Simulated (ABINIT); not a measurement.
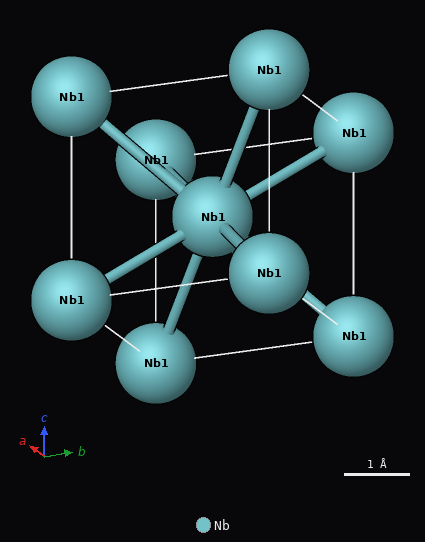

The structure as given in the input (ball-and-stick view of the cell 2 times as large as that of the calculation, set on its symmetry axes, seen at an oblique angle; atoms are numbered from 1 in the order of the input).

# Electronic-structure run, with input and output: Nb (part 1 of 3)

System: Nb (1 atom in the cell).
Method: Kohn-Sham DFT of a periodic cell, PBE, JTH PAW PBE v2.0, no spin polarisation (ABINIT 10.8.3).

The structure derives from an entry of the Crystallography Open Database.

### Output
```
.Version 10.8.3 of ABINIT
 DATASET    1 : space group Im -3 m (#229); Bravais cI (body-center cubic)
================================================================================
 Values of the parameters that define the memory need for DATASET  1.
     intxc =       0    ionmov =       0      iscf =      17    lmnmax =      18
     lnmax =       6     mgfft =      20  mpssoang =       3    mqgrid =    3001
     natom =       1  nloc_mem =       2    nspden =       1   nspinor =       1
    nsppol =       1      nsym =      48    n1xccc =       1    ntypat =       1
    occopt =       3   xclevel =       2
       mpw =         370          nfft =        8000          nkpt =          56
 PAW method is used; the additional fine FFT grid is defined by:
   mgfftf=        30    nfftf =     27000
================================================================================
================================================================================

 DATASET    2 : space group Im -3 m (#229); Bravais cI (body-center cubic)
================================================================================
 Values of the parameters that define the memory need for DATASET  2.
     intxc =       0    ionmov =       0      iscf =      -2    lmnmax =      18
     lnmax =       6     mgfft =      20  mpssoang =       3    mqgrid =    3001
     natom =       1  nloc_mem =       2    nspden =       1   nspinor =       1
    nsppol =       1      nsym =      48    n1xccc =       1    ntypat =       1
    occopt =       3   xclevel =       2
       mpw =         370          nfft =        8000          nkpt =          35
 PAW method is used; the additional fine FFT grid is defined by:
   mgfftf=        30    nfftf =     27000
================================================================================
================================================================================

--------------------------------------------------------------------------------
------------- Echo of variables that govern the present computation ------------
--------------------------------------------------------------------------------
 -outvars: echo values of preprocessed input variables --------
            acell      5.4462775113E+00  5.4462775113E+00  5.4462775113E+00 Bohr
              amu      9.29063800E+01
             ecut      1.50000000E+01 Hartree
           enunit           1
           getden1          0
           getden2          1
             iscf1         17
             iscf2         -2
                       outvar_i_n : Printing only first  50 k-points.
              ixc          11
           jdtset        1    2
                       outvar_i_n : Printing only first  50 k-points.
           kptopt1          1
           kptopt2         -5
         kptrlatt       11    0    0      0   11    0      0    0   11
          kptrlen1     5.99090526E+01
          kptrlen2     3.00000000E+01
            natom           1
            nband1         11
            nband2         15
           nbdbuf1          0
           nbdbuf2          2
           ndtset           2
           ndivsm1          0
           ndivsm2          6
            ngfft          20      20      20
          ngfftdg          30      30      30
             nkpt1         56
             nkpt2         35
            nstep         100
             nsym          48
           ntypat           1
                       prtocc : prtvol=0, do not print more k-points.
           occopt           3
        pawecutdg      3.00000000E+01 Hartree
         pawxcdev           0
        prtebands           0
           prteig1          0
           prteig2          1
            prtwf           0
            rprim     -5.7735026920E-01  5.7735026920E-01  5.7735026920E-01
                       5.7735026920E-01 -5.7735026920E-01  5.7735026920E-01
                       5.7735026920E-01  5.7735026920E-01 -5.7735026920E-01
           shiftk1     0.00000000E+00  0.00000000E+00  0.00000000E+00
           shiftk2     5.00000000E-01  5.00000000E-01  5.00000000E-01
          spgroup         229
           tolvrs1     1.00000000E-09
           tolvrs2     0.00000000E+00
           tolwfr1     0.00000000E+00
           tolwfr2     1.00000000E-12
           tsmear      1.83746611E-03 Hartree
            typat      1
           useylm           1
                       outvars : Printing only first  50 k-points.
            znucl       41.00000

================================================================================

 chkinp: Checking input parameters for consistency, jdtset=   1.

 chkinp: Checking input parameters for consistency, jdtset=   2.

================================================================================
== DATASET  1 ==================================================================

--- !DatasetInfo
iteration_state: {dtset: 1, }
dimensions: {natom: 1, nkpt: 56, mband: 11, nsppol: 1, nspinor: 1, nspden: 1, mpw: 370, }
cutoff_energies: {ecut:  15.0, pawecutdg:  30.0, }
electrons: {nelect:   1.30000000E+01, charge:   0.00000000E+00, occopt:   3.00000000E+00, tsmear:   1.83746611E-03, }
meta: {optdriver: 0, ionmov: 0, optcell: 0, iscf: 17, paral_kgb: 0, }
...

 Exchange-correlation functional for the present dataset will be:
  GGA: Perdew-Burke-Ernzerhof functional - ixc=11
  J.P.Perdew, K.Burke, M.Ernzerhof, PRL 77, 3865 (1996)

 Real(R)+Recip(G) space primitive vectors, cartesian coordinates (Bohr,Bohr^-1):
 R(1)= -3.1444098  3.1444098  3.1444098  G(1)=  0.0000000  0.1590124  0.1590124
 R(2)=  3.1444098 -3.1444098  3.1444098  G(2)=  0.1590124  0.0000000  0.1590124
 R(3)=  3.1444098  3.1444098 -3.1444098  G(3)=  0.1590124  0.1590124  0.0000000
 Unit cell volume ucvol=  1.2435905E+02 bohr^3
 Angles (23,13,12)=  1.09471221E+02  1.09471221E+02  1.09471221E+02 degrees

 Coarse grid specifications (used for wave-functions):

 getcut: wavevector=  0.0000  0.0000  0.0000  ngfft=  20  20  20
         ecut(hartree)=     15.000   => boxcut(ratio)=   2.11156

 Fine grid specifications (used for densities):

 getcut: wavevector=  0.0000  0.0000  0.0000  ngfft=  30  30  30
         ecut(hartree)=     30.000   => boxcut(ratio)=   2.23406

 getcut : COMMENT -
  Note that boxcut > 2.2 ; recall that boxcut=Gcut(box)/Gcut(sphere) = 2
  is sufficient for exact treatment of convolution.
  Such a large boxcut is a waste : you could raise ecut
  e.g. ecut=   37.432836 Hartrees makes boxcut=2

--- Pseudopotential description ------------------------------------------------
- pspini: atom type   1  psp file is ./Nb.GGA_PBE-JTH.xml
 Pseudopotential format is: paw10
 basis_size (lnmax)=  6 (lmn_size= 18), orbitals=   0   0   1   1   2   2
 Spheres core radius: rc_sph= 2.22094190
 Shapefunction is BESSEL type: shapef(r,l)=aa(1,l)*jl(q(1,l)*r)+aa(2,l)*jl(q(2,l)*r)
 Radius for shape functions =  1.90969629
 Compensation charge density is not taken into account in XC energy/potential

   2.03574856E+02                                ecore*ucvol(ha*bohr**3)
--------------------------------------------------------------------------------

================================================================================

--- !BeginCycle
iteration_state: {dtset: 1, }
solver: {iscf: 17, nstep: 100, nline: 4, wfoptalg: 10, }
tolerances: {tolvrs: 1.00E-09, }
...

     iter   Etot(hartree)      deltaE(h)  residm     nres2
 ETOT  1  -57.438207620416    -5.744E+01 6.912E-01 4.786E+00
 ETOT  2  -57.529847810176    -9.164E-02 1.038E-02 5.001E-01
 ETOT  3  -57.529884133202    -3.632E-05 1.876E-03 1.160E-01
 ETOT  4  -57.529971105839    -8.697E-05 6.361E-04 3.481E-04
 ETOT  5  -57.529972703662    -1.598E-06 1.894E-04 9.608E-05
 ETOT  6  -57.529972828166    -1.245E-07 1.030E-04 2.059E-06
 ETOT  7  -57.529972844664    -1.650E-08 8.603E-05 3.155E-08
 ETOT  8  -57.529972844759    -9.453E-11 4.455E-05 2.326E-09
 ETOT  9  -57.529972844769    -9.869E-12 3.534E-05 6.939E-11

 At SCF step    9       nres2   =  6.94E-11 < tolvrs=  1.00E-09 =>converged.

 Cartesian components of stress tensor (hartree/bohr^3)
  sigma(1 1)=  1.11491469E-04  sigma(3 2)=  0.00000000E+00
  sigma(2 2)=  1.11491469E-04  sigma(3 1)=  0.00000000E+00
  sigma(3 3)=  1.11491469E-04  sigma(2 1)=  0.00000000E+00

--- !ResultsGS
iteration_state: {dtset: 1, }
comment   : Summary of ground state results
lattice_vectors:
- [ -3.1444098,   3.1444098,   3.1444098, ]
- [  3.1444098,  -3.1444098,   3.1444098, ]
- [  3.1444098,   3.1444098,  -3.1444098, ]
lattice_lengths: [   5.44628,    5.44628,    5.44628, ]
lattice_angles: [109.471, 109.471, 109.471, ] # degrees, (23, 13, 12)
lattice_volume:   1.2435905E+02
convergence: {deltae: -9.869E-12, res2:  6.939E-11, residm:  3.534E-05, diffor: null, }
etotal    :  -5.75299728E+01
entropy   :   0.00000000E+00
fermie    :   4.97800373E-01
cartesian_stress_tensor: # hartree/bohr^3
- [  1.11491469E-04,   0.00000000E+00,   0.00000000E+00, ]
- [  0.00000000E+00,   1.11491469E-04,   0.00000000E+00, ]
- [  0.00000000E+00,   0.00000000E+00,   1.11491469E-04, ]
pressure_GPa:  -3.2802E+00
xred      :
- [  0.0000E+00,   0.0000E+00,   0.0000E+00, Nb]
cartesian_forces: # hartree/bohr
- [ -0.00000000E+00,  -0.00000000E+00,  -0.00000000E+00, ]
force_length_stats: {min:   0.00000000E+00, max:   0.00000000E+00, mean:   0.00000000E+00, }
...

 Integrated electronic density in atomic spheres:
 ------------------------------------------------
 Atom  Sphere_radius  Integrated_density
    1        2.22094         10.13029054

================================================================================

 ----iterations are completed or convergence reached----

 Mean square residual over all n,k,spin=   87.798E-09; max=  35.338E-06
 reduced coordinates (array xred) for    1 atoms
       0.000000000000      0.000000000000      0.000000000000
 rms dE/dt=  0.0000E+00; max dE/dt=  0.0000E+00; dE/dt below (all hartree)
    1       0.000000000000      0.000000000000      0.000000000000

 cartesian coordinates (angstrom) at end:
    1      0.00000000000000     0.00000000000000     0.00000000000000

 cartesian forces (hartree/bohr) at end:
    1     -0.00000000000000    -0.00000000000000    -0.00000000000000
 frms,max,avg= 0.0000000E+00 0.0000000E+00   0.000E+00  0.000E+00  0.000E+00 h/b

 cartesian forces (eV/Angstrom) at end:
    1     -0.00000000000000    -0.00000000000000    -0.00000000000000
 frms,max,avg= 0.0000000E+00 0.0000000E+00   0.000E+00  0.000E+00  0.000E+00 e/A
 length scales=  5.446277511341  5.446277511341  5.446277511341 bohr
              =  2.882045941300  2.882045941300  2.882045941300 angstroms
 Fermi (or HOMO) energy (eV) =  13.54584   Average Vxc (eV)= -12.32193
 Eigenvalues (   eV  ) for nkpt=  56  k points:
 kpt#   1, nband= 11, wtk=  0.00075, kpt=  0.0000  0.0000  0.0000 (reduced coord)
 -40.82033  -16.17391  -16.17391  -16.17391    7.71033   13.94894   13.94894   13.94894
  16.78330   16.78330   27.70232
 prteigrs : prtvol=0 or 1, do not print more k-points.

--- !EnergyTerms
iteration_state     : {dtset: 1, }
comment             : Components of total free energy in Hartree
kinetic             :  1.31422518484885E+01
hartree             :  8.87298781718819E+00
xc                  : -6.60243432364412E+00
Ewald energy        : -4.88987198367939E+01
psp_core            :  1.63699264131833E+00
local_psp           : -4.02089600733993E+01
PAW spherical_terms :  1.45284619037515E+01
internal            : -5.75294200230906E+01
'-kT*entropy'       : -5.39301563208585E-04
total_energy        : -5.75299593246539E+01
total_energy_eV     : -1.56546994389873E+03
...

--- !EnergyTermsDC
iteration_state     : {dtset: 1, }
comment             : '"Double-counting" decomposition of free energy'
band_energy         : -4.49229842584401E+00
Ewald energy        : -4.88987198367939E+01
psp_core            :  1.63699264131833E+00
xc_dc               : -7.70018182973893E+00
PAW spherical_terms :  1.92477390785318E+00
internal            : -5.75294335432053E+01
'-kT*entropy'       : -5.39301563208585E-04
total_energy_dc     : -5.75299728447685E+01
total_energy_dc_eV  : -1.56547031179979E+03
...

--- !EnergyTermsWithPAWCore
iteration_state     : {dtset: 1, }
comment             : 'Components of total free energy, including PAW core contributions'
Total energy        : -3.81998455930777E+03
Total energy DC     : -3.81998457282788E+03
Total energy (eV)   : -1.03947075297007E+05
Total energy DC (eV): -1.03947075664908E+05
...

 Cartesian components of stress tensor (hartree/bohr^3)
  sigma(1 1)=  1.11491469E-04  sigma(3 2)=  0.00000000E+00
  sigma(2 2)=  1.11491469E-04  sigma(3 1)=  0.00000000E+00
  sigma(3 3)=  1.11491469E-04  sigma(2 1)=  0.00000000E+00

-Cartesian components of stress tensor (GPa)         [Pressure= -3.2802E+00 GPa]
- sigma(1 1)=  3.28019227E+00  sigma(3 2)=  0.00000000E+00
- sigma(2 2)=  3.28019227E+00  sigma(3 1)=  0.00000000E+00
- sigma(3 3)=  3.28019227E+00  sigma(2 1)=  0.00000000E+00

================================================================================
== DATASET  2 ==================================================================

--- !DatasetInfo
iteration_state: {dtset: 2, }
dimensions: {natom: 1, nkpt: 35, mband: 15, nsppol: 1, nspinor: 1, nspden: 1, mpw: 370, }
cutoff_energies: {ecut:  15.0, pawecutdg:  30.0, }
electrons: {nelect:   1.30000000E+01, charge:   0.00000000E+00, occopt:   3.00000000E+00, tsmear:   1.83746611E-03, }
meta: {optdriver: 0, ionmov: 0, optcell: 0, iscf: -2, paral_kgb: 0, }
...

 mkfilename : getden/=0, take file _DEN from output of DATASET   1.
```

Timing: the PBE band structure behind this took 8.8 s (wall time) on one thread of Arm Neoverse V1. The command was `abinit run.abi > log 2>&1`. The host was shared with other jobs, which can slow a run.
